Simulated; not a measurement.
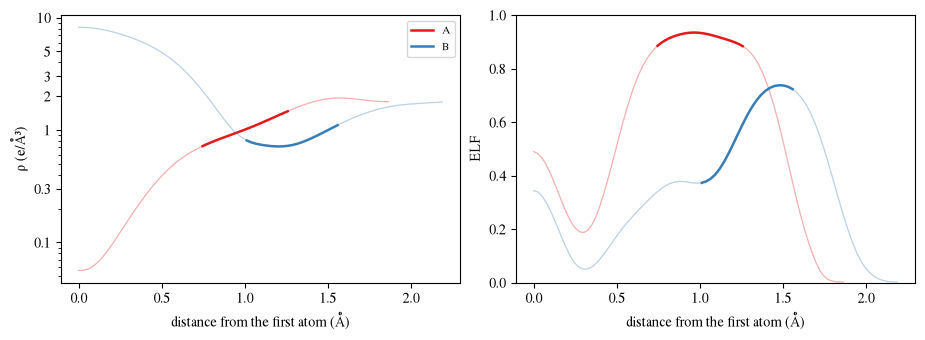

Si15BiC16 (cell charge −1, with a compensating background) (cell with a defect). Valence charge density (pseudo) and electron localisation function along straight lines between neighbouring atoms. Thin, pale parts lie inside the atomic spheres.

Level of theory: DFT PBE, scalar-relativistic, plane waves, PAW.

In a PAW calculation such maps are meaningful between the atoms, not at the nuclei.

```cif
data_structure
_symmetry_space_group_name_H-M 'P 1'
_symmetry_Int_Tables_number 1
_cell_length_a 7.5859
_cell_length_b 7.5859
_cell_length_c 7.5859
_cell_angle_alpha 109.471
_cell_angle_beta 109.471
_cell_angle_gamma 109.471
_cell_volume 336.05
loop_
_atom_site_label
_atom_site_type_symbol
_atom_site_fract_x
_atom_site_fract_y
_atom_site_fract_z
_atom_site_occupancy
Bi1 Bi 0.25000 0.75000 0.25000 1
Si1 Si 0.99446 0.75000 0.50457 1
Si2 Si 0.50457 0.49446 0.25000 1
Si3 Si 0.25000 0.49446 0.50457 1
Si4 Si 0.99543 0.49543 0.73990 1
Si5 Si 0.75000 0.75000 0.75000 1
Si6 Si 0.50457 0.75000 0.99446 1
Si7 Si 0.99446 0.00457 0.25000 1
Si8 Si 0.75000 0.25000 0.25000 1
Si9 Si 0.50554 0.26010 0.50554 1
Si10 Si 0.25000 0.25000 0.75000 1
Si11 Si 0.99543 0.23990 0.99543 1
Si12 Si 0.73990 0.49543 0.99543 1
Si13 Si 0.76010 0.00554 0.50554 1
Si14 Si 0.50554 0.00554 0.76010 1
Si15 Si 0.25000 0.00457 0.99446 1
C1 C 0.25000 0.46176 0.25000 1
C2 C 0.99801 0.49801 0.49448 1
C3 C 0.50199 0.24647 0.25000 1
C4 C 0.25000 0.24647 0.50199 1
C5 C 0.00552 0.25353 0.75353 1
C6 C 0.75353 0.50552 0.75353 1
C7 C 0.49448 0.49801 0.99801 1
C8 C 0.96176 0.75000 0.25000 1
C9 C 0.74647 0.00199 0.25000 1
C10 C 0.53824 0.03824 0.53824 1
C11 C 0.25000 0.00199 0.74647 1
C12 C 0.99801 0.99448 0.99801 1
C13 C 0.75353 0.25353 0.00552 1
C14 C 0.74647 0.75000 0.50199 1
C15 C 0.50199 0.75000 0.74647 1
C16 C 0.25000 0.75000 0.96176 1
```

> Which curve belongs to which contact (Bi–C and Si–C)? The first atom named is at distance zero.

Curve A: Si–C (1.86 Å): the density is about 0.92 e/Å³ at the midpoint; the ELF peaks at about 0.95 between the atoms, as expected for a covalent bond. Curve B: Bi–C (2.19 Å): ρ at the midpoint is about 0.74 e/Å³; the ELF peaks at about 0.75 in the valence shell of C, 0.7 Å from its nucleus, and is about 0.40 at the midpoint.

Run time: the PBE relaxation behind this (32 atoms in its input) needed 5.9 s of wall time on 8 threads of Arm Neoverse V1, with a peak memory of 0.65 GiB. Launch command: `dft run input.yaml --threads 8 --pin off --max-ram 16384MiB --backend cpu --events-out ev --progress --plain --runs-dir out`. The host was shared, so the time is rough. The program was a development build.
